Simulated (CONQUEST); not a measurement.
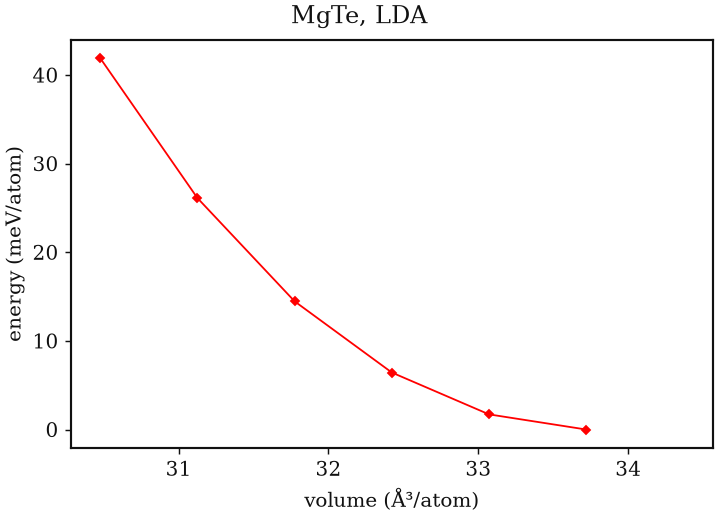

The plot gives the computed energy against volume for MgTe, space group P6_3mc (No. 186).

Cell as given: a = 4.520 Å, b = 7.330 Å, c = 7.829 Å, α = 90.00°, β = 90.00°, γ = 90.00°; 8 atoms.

Method: DFT in numerical atomic orbitals with pseudopotentials, no spin polarisation; energies at scaled volumes of the given cell, shape and fractions fixed, counted from the fit's minimum, third-order Birch-Murnaghan fit (CONQUEST 1.3). Level: LDA.

```csv
setting,value
k mesh,6×4×4
occupations,Fermi–Dirac
smearing width,0.05 eV
potentials,PseudoDojo NC LDA
program settings,"basis DZP, grid points 48,72,80"
```

The point at volume 34.37 Å³/atom is left out of the plot. What does the calculation give there?

| volume (Å³/atom) | energy (meV/atom) |
| --- | --- |
| 34.37 | 1.06 |

Note: shape and atomic fractions are frozen while scaling, which makes layered, chain and framework solids too stiff.

The LDA equation of state behind this took 21 min (wall time) on one thread of AMD EPYC (Zen 3). The host was shared with other jobs.
